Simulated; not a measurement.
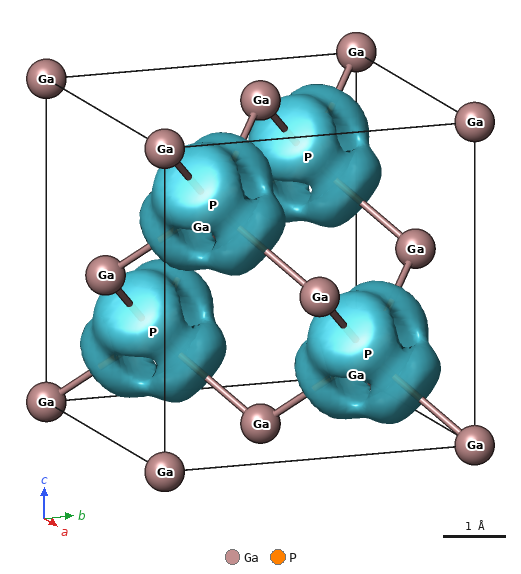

Figure 1: GaP. Isosurface of the electron localisation function at 0.75 (cyan), seen slightly off an axis. Core shells and regions of very low density are left out. Sticks mark near contacts.

Space group F-43m; a structure from a database of computed crystals, not necessarily the ambient phase.

Level of theory: DFT PBEsol, scalar-relativistic, plane waves, PAW.

Core electrons are frozen (PAW), and the valence fields are smoothed inside the atomic spheres.

> Describe the localisation domains.

The surface consists of four regions on P in which the atom's valence shell and bonds are merged, counted in one cell of 8 atoms. Regions shared between cells count once. Profiles from the grid: Ga–P (2.35 Å): the ELF peaks at about 0.90 in the valence shell of P, 0.9 Å from its nucleus, and is about 0.75 at the midpoint.

> Does the calculation give a band gap?

It is gapped, with a Kohn–Sham gap of 1.5 eV on the k-point mesh, an upper bound to the gap of this method.

Timing: the PBEsol cell relaxation behind this (2 atoms in its input) needed 2.7 s (wall time) on one thread of AMD EPYC 9R45 (Zen 5), with a peak memory of 0.39 GiB. The host was shared with other jobs. The program was a development build.
